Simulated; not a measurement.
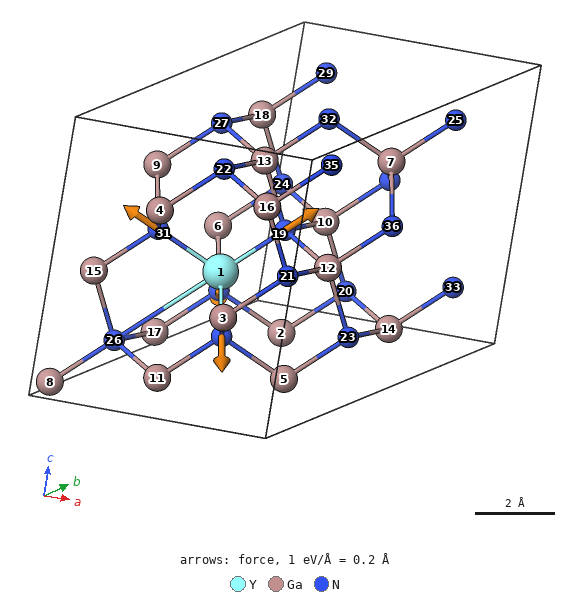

Starting geometry of a defect cell of composition YGa17N18 with the computed forces as orange arrows. A ball-and-stick model of the cell of the calculation (origin shifted), seen from a free direction.

Method: DFT PBE, scalar-relativistic, plane waves, PAW. Settings: plane-wave cutoff 420 eV; k-point mesh 2 × 2 × 2; occupations gaussian; smearing width 0.02 eV; mesh shifted by (0.5, 0.5, 0.5); no spin polarisation; atoms relaxed in a fixed cell; force threshold 0.03 eV/Å; at most 40 steps.

Question: Is this structure relaxed? If not, where do the atoms go?

Answer: It isn't relaxed: the largest force vector, on N atoms, is 5.59 eV/Å. The atoms end up moving mostly along the starting forces (cosine between the two patterns 0.93). Over 3 accepted moves (4 points after the start) the energy falls by 2.176 eV per cell of the calculation. Largest force component: 5.3 eV/Å at the start, 0.021 eV/Å at the end. The line search rejected the trial step at point 2 of the run, counted from 0. The largest moves, 0.21 Å, are those of N atoms. By element the largest moves are N 0.21 Å, Ga 0.06 Å, Y 0.01 Å. The cell stays as it was. Near-neighbour distances that change, for instance: N–Y 1.975 → 2.201 Å, N–Y 1.967 → 2.175 Å, Ga–N 1.975 → 1.933 Å, N–Y 3.268 → 3.226 Å. Bond angles that change, for instance: N–Ga–N 109.8° → 104.4°, Y–N–Ga 109.8° → 104.5°, Ga–N–Ga 109.2° → 114.1°. Cost: 32 s on 8 threads of Arm Neoverse V1, with other jobs on the host, peak memory 1.2 GiB.

Limits of the set-up: the periodic images lie only 7.7 Å apart, so the values are limited by the cell's size.
